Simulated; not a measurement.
Band-structure calculation of BiTe

- system: BiTe (Fm-3m, 2 atoms in the cell)
- method: DFT, LDA, PAW with the program's default frozen-core files, scalar-relativistic, no spin polarisation

The structure derives from a Materials Project entry. Its volume is 0.75 times that of the source entry. It belongs to a series of runs on one base structure; here: volume scaled by 0.75, PAW files.

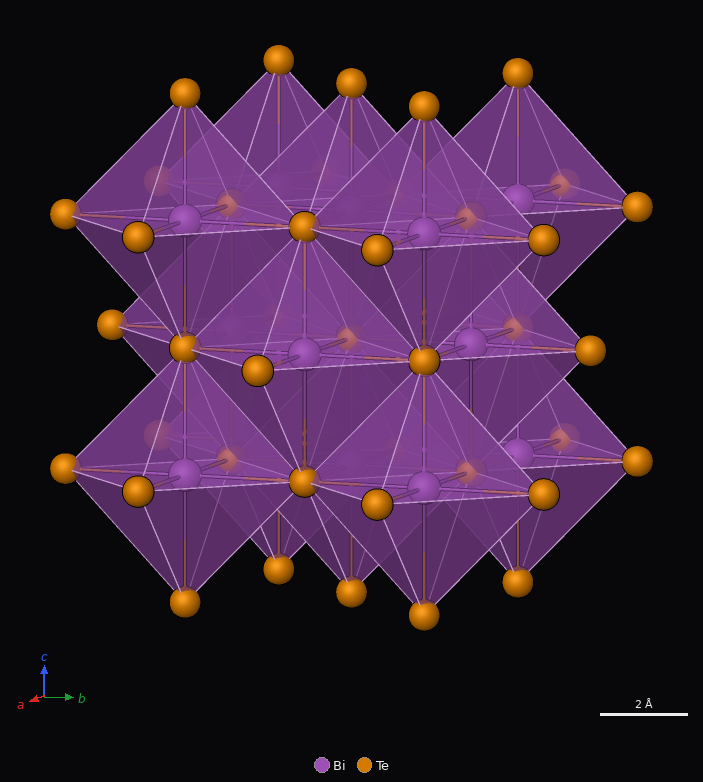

**Figure 1.** The structure (polyhedral view of the cell 4 times as large as that of the calculation, set on its symmetry axes, seen slightly off an axis; polyhedra are completed across the faces of the cell).

Summary

- outcome: converged
- space group (tolerance 0.01 Å): Fm-3m (225)
- electrons treated: 31
- free energy: −18912.5838 eV
- Fermi energy: 14.223 eV
- pressure: 19.97 GPa
- electronic character: metal
- largest force (length of the vector): under 0.001 eV/Å
- hardware: 1 thread of Arm Neoverse V2, 24 GiB of memory available, shared host
- wall time: 3.7 s
- peak memory: 0.33 GiB

Remarks

Spin–orbit coupling is left out, which matters for Bi. The cell is under a pressure of 20.0 GPa at this level, so it is not at its volume of zero pressure.

The input
```yaml
crystal:
  lattice:
    - [0.0, 2.9558337493, 2.9558337493]
    - [2.9558337493, 0.0, 2.9558337493]
    - [2.9558337493, 2.9558337493, 0.0]
  atoms:
    - { symbol: Bi, position: [0.0, 0.0, 0.0] }
    - { symbol: Te, position: [0.5, 0.5, 0.5] }
kpoints:
  mp_grid: { grid: [10, 10, 10] }
  band_path:
    path:
      - [0.0, 0.0, 0.0]
      - [0.5, 0.0, 0.5]
      - [0.625, 0.25, 0.625]
      - [0.375, 0.375, 0.75]
      - [0.0, 0.0, 0.0]
      - [0.5, 0.5, 0.5]
      - [0.5, 0.25, 0.75]
      - [0.5, 0.0, 0.5]
    npoints: 6
scf:
  occupations: { method: fermi_dirac, width: 0.05 }
hamiltonian:
  xc: lda
  pseudopotentials: { kind: paw }
output:
  forces: true
  stress: true
  eigenvalues: true
  populations: true
  write_density: true
  write_potential: true
  elf: true
  volumetric_format: npy
```

Command:
```bash
dft run input.yaml --threads 1 --pin off --max-ram 2048MiB --backend cpu --events-out ev --progress --plain --runs-dir out
```

What the program printed
```
Engine: dft, aarch64-unknown-linux-gnu
Pseudopotentials: kind: paw
Pseudopotential: Bi, paw, valence charge 15, recommended cutoff 420 eV (normal), Bi.paw
Pseudopotential: Te, paw, valence charge 16, recommended cutoff 420 eV (normal), Te.paw
Functional definition: SPW92
  exchange = slater_x
  correlation = pw_c
Crystal: 2 atoms, lattice volume = 51.650 Å³
Basis set: ecut = 420 eV, 965 PW (Γ)
Bands: 20, of which v1, the nominal top of the filled ones, is band 16 counted from 1 (15 counted from 0)
Symmetry: 48 space group operations
Space group: Fm-3m (ITA 225), of the structure as read, at distance tolerance 3.7e-5 Å
k-points: 47 of 1000
Non-local potential: Bi, projectors of the file, l = 0: 2, l = 1: 2, l = 2: 2, l = 3: 2
Non-local potential: Te, projectors of the file, l = 0: 2, l = 1: 2, l = 2: 2, l = 3: 2
PAW form: soft (Blöchl's): semilocal exchange-correlation on the pseudo side does not see the compensation charge
PAW frozen core: Bi, regenerated for the run's functional, and the local potential with it (the file was generated under x = pbe(κ = 0.804, μ = 0.2195149727645171), c = pbe(β = 0.06672455060314922))
PAW frozen core: Te, regenerated for the run's functional, and the local potential with it (the file was generated under x = pbe(κ = 0.804, μ = 0.2195149727645171), c = pbe(β = 0.06672455060314922))
PAW one-centre angular grid: Bi, 590 points (default); XC on 64 Gauss nodes
PAW one-centre angular grid: Te, 590 points (default); XC on 64 Gauss nodes
Initial density: superposition of atomic densities (neutral atoms: chi_scale 0, normalization atom), corrected by the library's trained network
Initial wavefunctions: pseudopotential atomic-orbital guess
Functional: x = slater, c = lda
SCF iter   1: F=—  HF=-18912.588300 eV  |F-HF|=—  |Δ(HF+E_count)|=         —  Δρ=5.65e-3  dr2=1.09e-2  ethr=1.77e-3  ⟨swp⟩=6.3  Hψ=5083  notcnv=0
preconditioner: auto → Kerker (q_TF=auto, 2.506 Å⁻¹)  [metal: Δε(μ)=0.051 eV  Ē_g=18.672 eV  σ=0.050 eV  W_gap=0.25  n_scr=14 (ndim 8)  ℏωp=23.7 eV  f_vac=0.000  D(μ)=1.03/eV (n_scr^D=8)]
SCF iter   2: F=—  HF=-18912.585286 eV  |F-HF|=—  |Δ(HF+E_count)|=   3.01e-3  Δρ=3.37e-3  dr2=4.41e-3  ethr=3.52e-5  ⟨swp⟩=1.5  Hψ=1401  notcnv=0  defer=1
SCF iter   3: F=—  HF=-18912.583913 eV  |F-HF|=—  |Δ(HF+E_count)|=   1.37e-3  Δρ=5.48e-4  dr2=2.64e-4  ethr=1.42e-5  ⟨swp⟩=2.4  Hψ=1632  notcnv=0  defer=1
SCF iter   4: F=—  HF=-18912.583824 eV  |F-HF|=—  |Δ(HF+E_count)|=   8.84e-5  Δρ=1.91e-4  dr2=1.43e-5  ethr=8.53e-7  ⟨swp⟩=2.0  Hψ=1660  notcnv=0  defer=1
SCF iter   5: F=—  HF=-18912.583786 eV  |F-HF|=—  |Δ(HF+E_count)|=   3.82e-5  Δρ=7.86e-5  dr2=3.45e-6  ethr=4.61e-8  ⟨swp⟩=2.0  Hψ=1661  notcnv=0  defer=1
SCF iter   6: F=—  HF=-18912.583786 eV  |F-HF|=—  |Δ(HF+E_count)|=   6.37e-8  Δρ=1.84e-5  dr2=2.04e-7  ethr=1.11e-8  ⟨swp⟩=2.9  Hψ=1701  notcnv=0  defer=1
SCF iter   7: F=-18912.583786 eV  HF=-18912.583786 eV  |F-HF|=1.92e-9  |Δ(HF+E_count)|=   3.25e-8  Δρ=3.46e-6  dr2=5.38e-9  ethr=3.23e-10  ⟨swp⟩=11.2  Hψ=7250  notcnv=0
SCF 1 converged in 7 iterations: F = -18912.583786 eV  dr2 = 5.38e-9
  greatest PAW one-centre occupation: 0.999 electrons in one spin orbital (limit 2), on the Te atom at site 1 (counted from 0), in its partial waves of l = 2
```

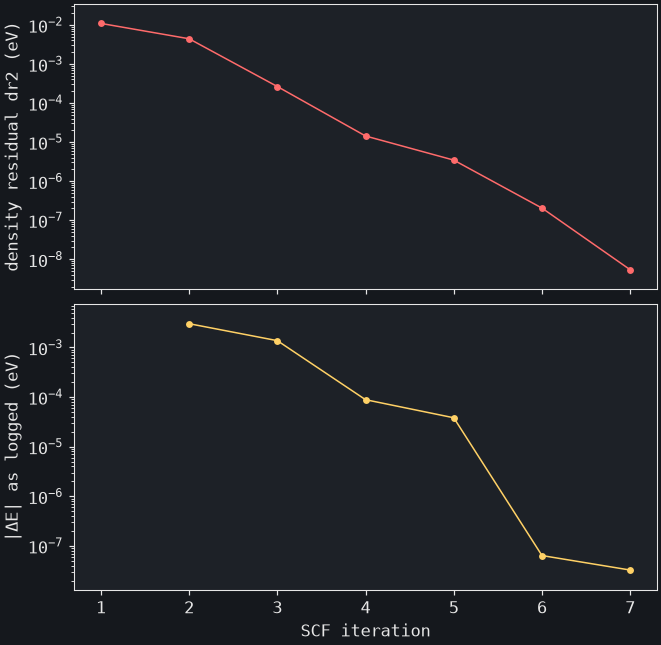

**Figure 2.** Convergence of the self-consistent field: density residual dr2 and size of the energy change against the SCF iteration. The residual falls at every step.

```
NSCF: frozen V_eff on 43 k-points
SCF converged after 7 iterations
Free energy (F): -18912.583786 eV
Harris-Foulkes:  -18912.583786 eV  (|F-HF|=1.92e-9)
Internal energy: -18912.575483 eV  (E = F + TS)
E sigma→0 (E₀):  -18912.579634 eV
Entropy (-TS):   -0.008304 eV (-4.152 meV/atom)
Fermi energy:    14.222728 eV
--- Per-component energies (eV) ---
  E_band       = -244.849640
  E_kinetic    = 494.117760
  E_local      = -2332.517189  (includes V_loc(G=0)·N_el)
  E_nonlocal   = 259.775935
  E_hartree    = 1130.103607
  E_xc         = -279.441102
  E_vxc        = -256.009753  (∫ρ·V_xc dr)
  E_paw        = -14862.379466  (= ΣΔE_a)
  E_vpaw       = -670.425302  (= ΣTr[D̂ρ^β])
  E_aug_tail   = -0.000750  (compensation charges beyond the density's cutoff)
  E_ewald      = -3322.908055
  E_core_change = 0.673776  (= ΣΔE_core)
  E_smearing   = -0.008304  (= −TS)
  E_closure    = 0.000000  (closes the sum)
  Σ components = -18912.583786   (vs F -18912.583786, Δ=0.00e0)
--- Forces (eV/Å), atoms counted from 1 ---
  atom   1  Bi    -0.00000000     0.00000000     0.00000000
  atom   2  Te     0.00000000    -0.00000000     0.00000000
  max |Σ_I F_I| component: 3.64e-29 eV/Å
--- Stress (GPa, compression-positive) ---
       19.974242      -0.000000      -0.000000
        0.000000      19.974242       0.000000
        0.000000       0.000000      19.974242
  P = ⅓ Tr σ = 19.9742 GPa (199.742 kbar)
--- Band table (eV; the first three rows and the last of 47) ---
  k-point 0: bands = ["-23.5434", "-23.5434", "-23.5295", "-23.5295", "-23.5295", "-9.1145", "-9.1145", "-9.0861", "-9.0861", "-9.0861", "-1.6182", "7.1759", "10.8694", "10.8694", "10.8694", "16.8612", "16.8612", "16.8612", "18.5070", "18.5070"]
  k-point 1: bands = ["-23.5432", "-23.5432", "-23.5294", "-23.5293", "-23.5293", "-9.1164", "-9.1164", "-9.0858", "-9.0844", "-9.0844", "-1.4948", "6.6143", "10.9058", "10.9058", "11.2157", "16.3095", "16.3389", "16.3389", "18.2351", "18.7329"]
  k-point 2: bands = ["-23.5429", "-23.5429", "-23.5292", "-23.5289", "-23.5289", "-9.1220", "-9.1220", "-9.0851", "-9.0796", "-9.0796", "-1.1264", "5.3939", "11.0240", "11.0240", "11.7981", "15.2974", "15.3111", "15.3111", "18.3590", "19.3622"]
  k-point 46: bands = ["-23.5438", "-23.5416", "-23.5290", "-23.5275", "-23.5260", "-9.1647", "-9.1176", "-9.0838", "-9.0693", "-9.0520", "1.7616", "2.6692", "7.0939", "7.7646", "11.7319", "14.7592", "17.4541", "19.3067", "19.9686", "21.0041"]
--- Löwdin populations: 2 sites ---
  site symbol       q [e]
     0     Bi     15.0017
     1     Te     15.8905
  spilling = 0.003477 (of n_electrons = 31.000000)
```

File populations.tsv
```
# site	symbol	l	j	q
# orbitals = lowdin
# n_electrons = 31.000000
# spilling = 0.003477
0	Bi	0_6S	-	1.909853
0	Bi	1_6P	-	3.095665
0	Bi	2_5D	-	9.996182
1	Te	0_5S	-	1.836859
1	Te	1_5P	-	4.055790
1	Te	2_4D	-	9.997873
```

File rho_z.tsv
```
# z_ang	rho[e/angstrom^3]
# format = dft-planar-average/11
# lattice	0.000000000	2.955833749	2.955833749
# lattice	2.955833749	0.000000000	2.955833749
# lattice	2.955833749	2.955833749	0.000000000
# sites	2
# site	83	0.000000000	0.000000000	0.000000000
# site	52	2.955833749	2.955833749	2.955833749
0.000000	8.080561e-1
0.139339	7.884585e-1
0.278679	7.335556e-1
0.418018	6.525736e-1
0.557357	5.573403e-1
0.696697	4.620256e-1
0.836036	3.823969e-1
0.975375	3.318414e-1
1.114715	3.168079e-1
1.254054	3.419058e-1
1.393393	4.163999e-1
1.532733	5.433323e-1
1.672072	7.052246e-1
1.811411	8.664715e-1
1.950751	9.857021e-1
2.090090	1.029693e0
2.229429	9.857021e-1
2.368769	8.664715e-1
2.508108	7.052246e-1
2.647447	5.433323e-1
2.786787	4.163999e-1
2.926126	3.419058e-1
3.065465	3.168079e-1
3.204805	3.318414e-1
3.344144	3.823969e-1
3.483483	4.620256e-1
3.622823	5.573403e-1
3.762162	6.525736e-1
3.901501	7.335556e-1
4.040841	7.884585e-1
```

File v_z.tsv
```
# z_ang	v_es[eV]	v_tot[eV]
# format = dft-planar-average/11
# xc	lda
# density_cutoff_ev	1680
# datasets	Bi=:simpson_from_first_knot:soft:shift=-2840333	Te=:simpson_from_first_knot:soft:shift=-2850044
# lattice	0.000000000	2.955833749	2.955833749
# lattice	2.955833749	0.000000000	2.955833749
# lattice	2.955833749	2.955833749	0.000000000
# sites	2
# site	83	0.000000000	0.000000000	0.000000000
# site	52	2.955833749	2.955833749	2.955833749
0.000000	1.259439e0	-9.948462e0
0.139339	1.518065e0	-9.668201e0
0.278679	2.284130e0	-8.843826e0
0.418018	3.508143e0	-7.536084e0
0.557357	5.058584e0	-5.879903e0
0.696697	6.687333e0	-4.123864e0
0.836036	7.998516e0	-2.677572e0
0.975375	8.758624e0	-1.803518e0
1.114715	9.122886e0	-1.376913e0
1.254054	9.444264e0	-1.062733e0
1.393393	9.977649e0	-6.028724e-1
1.532733	1.079470e1	9.950970e-2
1.672072	1.181980e1	1.005833e0
1.811411	1.284779e1	1.942549e0
1.950751	1.361717e1	2.660640e0
2.090090	1.390300e1	2.930929e0
2.229429	1.361717e1	2.660640e0
2.368769	1.284779e1	1.942549e0
2.508108	1.181980e1	1.005833e0
2.647447	1.079470e1	9.950970e-2
2.786787	9.977649e0	-6.028724e-1
2.926126	9.444264e0	-1.062733e0
3.065465	9.122886e0	-1.376913e0
3.204805	8.758624e0	-1.803518e0
3.344144	7.998516e0	-2.677572e0
3.483483	6.687333e0	-4.123864e0
3.622823	5.058584e0	-5.879903e0
3.762162	3.508143e0	-7.536084e0
3.901501	2.284130e0	-8.843826e0
4.040841	1.518065e0	-9.668201e0
```

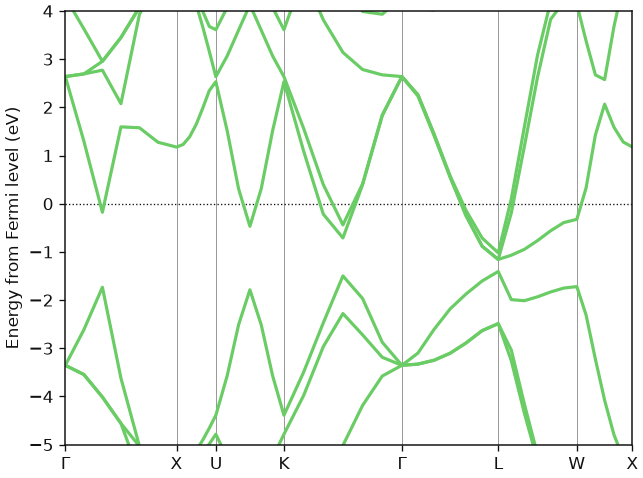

**Figure 3.** Band structure along Γ–X–U–K–Γ–L–W–X, with energies from the Fermi level. Bands cross the Fermi level: a metal at this level of theory.

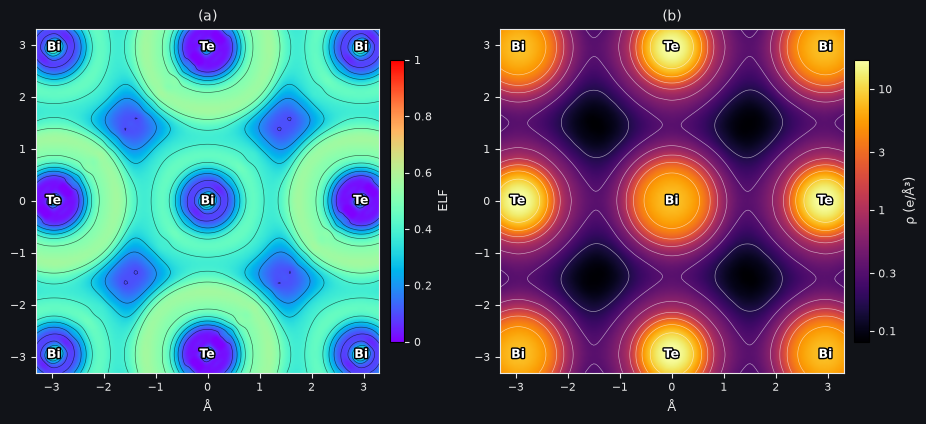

**Figure 4.** (a) ELF; (b) valence charge density (pseudo) on the (100) plane of the conventional cell. The section cuts through Bi and Te sites. Bi–Te (2.96 Å): the density is about 0.32 e/Å³ at the midpoint; the ELF is about 0.45 at the midpoint. Away from the nuclei the density in this plane falls to 0.08 e/Å³ at its lowest. The strong features right at Bi lie inside the PAW spheres (semicore, d or f shells) and say nothing about bonding. The fields are those of the smooth PAW valence density.
